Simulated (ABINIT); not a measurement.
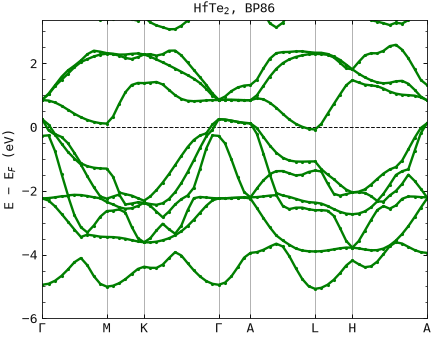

Band structure. Energies are counted from the Fermi level. The path runs straight from each named point to the next.

Q: What lattice type does the k path imply?

A: A hexagonal (primitive) lattice: the path Γ–M–K–Γ–A–L–H–A runs through the special points of its Brillouin zone.

Calculation on CdI2-type HfTe₂, space group P-3m1, 3 atoms in the cell; a = 3.992 Å, c = 7.032 Å (hexagonal axes).

Computed with ABINIT 10.8.3 (patched build): BP86, JTH PAW PBE v2.0, no spin polarisation, no spin-orbit coupling, 8×8×4 k mesh, 463 eV cutoff, Fermi-Dirac smearing of 0.05 eV.

Q: Is there a gap at the Fermi level?

A: A metal: bands cross the Fermi level along this path.

Q: Which levels at L lie nearest to the Fermi level?

A: At L the nearest levels lie 0.08 eV below and 2.30 eV above the Fermi level.

The PAW data sets were made with another functional. Spin-orbit coupling is left out, which matters for Hf and Te. The cell is a database's computed one. Bands are joined in order of energy, so crossings between the computed points show as kinks or gaps.

The BP86 band structure behind this (3 atoms in its input) needed 97 s (wall time) on one thread of Arm Neoverse V2. The command was `abinit run.abi > log 2>&1`. The host was shared with other jobs, which can slow a run.
